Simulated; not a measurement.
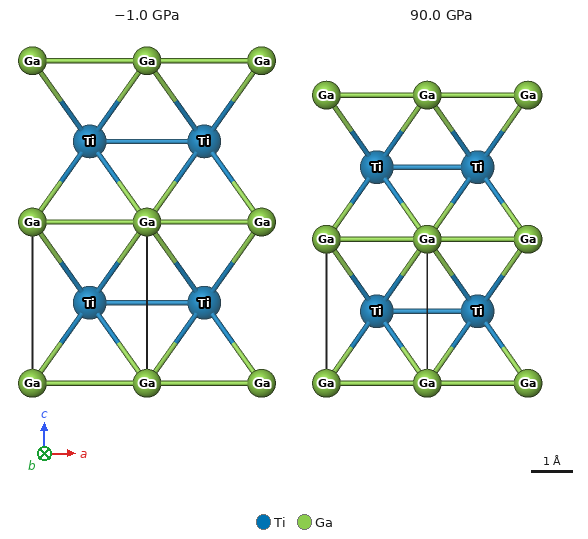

Solid TiGa (set up in P4/mmm), relaxed (cell and atoms) at several target pressures. The picture shows the first and the last member. The picture is a ball-and-stick view of the cell of the calculation, repeated 2 × 1 × 2 with one cell outlined, seen along the b axis.

Computed with an electronic-structure code: DFT PBE, scalar-relativistic, plane waves, PAW. (plane-wave cutoff 420 eV; k-point mesh 16 × 16 × 10 at −1.0 to 12.0, 16 × 16 × 12 at 25.0 to 90.0 GPa; occupations gaussian; smearing width 0.1 eV; no spin polarisation; cell and atoms relaxed; force threshold 0.008 eV/Å)

```
pressure (GPa)  volume (Å³/atom)  a (Å)  c (Å)
          −1.0            15.882  2.826  3.978
           0.0            15.750  2.817  3.969
           1.0            15.627  2.810  3.959
           4.0            15.255  2.786  3.930
          12.0                 ?      ?      ?
          25.0            13.504  2.673  3.779
          50.0            12.257  2.587  3.663
          90.0            10.985  2.486  3.554
```

Question: Estimate the missing row from the others, and compare with the calculation.

Answer: Murnaghan's form V = V₀(1 + B′P/B₀)^(−1/B′), with V₀ = 15.750 Å³ from the row at zero pressure, fits the other rows with B₀ = 122 GPa and B′ = 3.62 (largest miss 0.015 Å³). At 12.0 GPa it gives 15.750 × (1 + 3.62 × 12.0/122)^(−1/3.62) = 14.479 Å³ per atom. The calculation gives 14.458 Å³/atom (a = 2.736 Å, c = 3.863 Å). The estimate is 0.021 Å³/atom too high. From the first member to the last: Ga–Ga 2.826 → 2.486 Å, Ti–Ti 2.826 → 2.486 Å, Ga–Ti 2.819 → 2.500 Å.

The whole series:

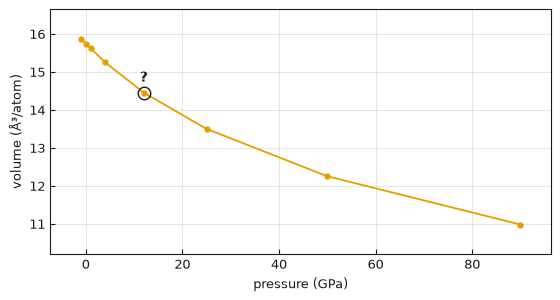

Timing: 8 of the runs behind this (inputs of 2 atoms) took 14 to 44 s of wall time each (median 17 s), on one thread (processor not recorded). For example: PBE cell relaxation, 44 s. The program was a development build.
